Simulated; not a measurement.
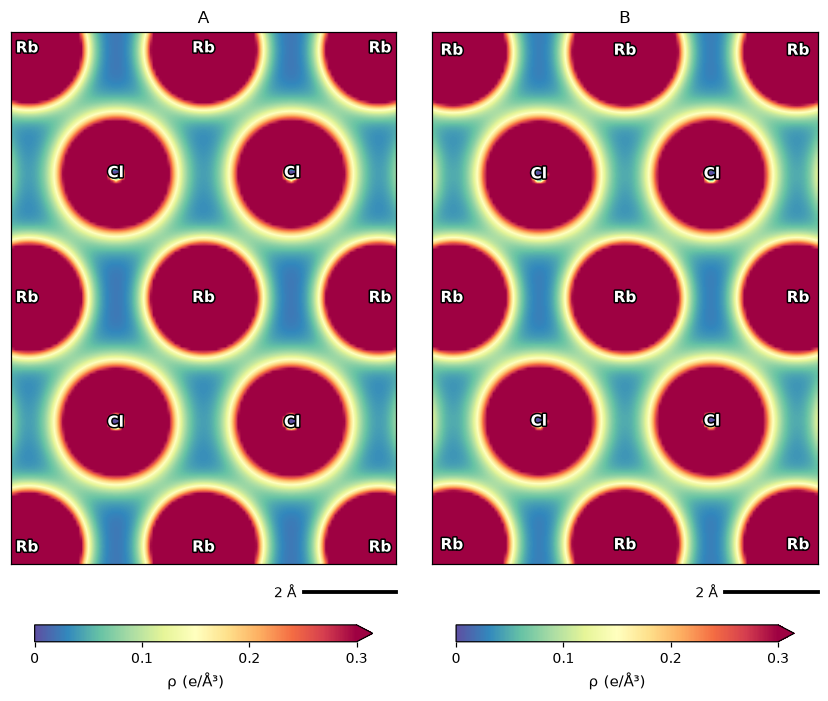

RbCl. The valence charge density (pseudo) of two cells that differ in size and shape, on the (101̄) plane of each (indices in the axes of the calculation cell), at one length scale and on one colour scale: A has 27.8 Å³ an atom and B 26.7.

Computed with an electronic-structure code, DFT, LDA, PAW with the program's default frozen-core files, scalar-relativistic.

The density is the valence pseudo-density of a PAW calculation; it isn't the true density close to the nuclei.

The larger cell:

```
Rb Cl
1.0
     3.81539    0.00000    0.00000
     0.00000    3.81539    0.00000
     0.00000    0.00000    3.81539
Rb Cl
1 1
Direct
  0.00000 0.00000 0.00000
  0.50000 0.50000 0.50000
```

The smaller cell: a = 3.742 Å, b = 3.742 Å, c = 3.817 Å, α = 90.00°, β = 90.00°, γ = 90.00°.

**What changes from the larger cell to the smaller?**

From the larger cell to the smaller, the shortest Rb–Cl contact goes from 3.30 to 3.26 Å, and the density at its midpoint from 0.08 to 0.09 e/Å³; the pressure goes from −0.6 to 0.4 GPa; the Kohn–Sham gap goes from 5.0 eV to 5.2 eV.

Of two timed runs behind this (inputs of 2 atoms), the shorter took 2.4 s of wall time and the longer 3.4 s, on one thread of Arm Neoverse V1. Launch command: `dft run input.yaml --threads 1 --pin off --max-ram 3072MiB --backend cpu --events-out ev --progress --plain --runs-dir out`. The hosts were shared, so the times are rough. The program was a development build.
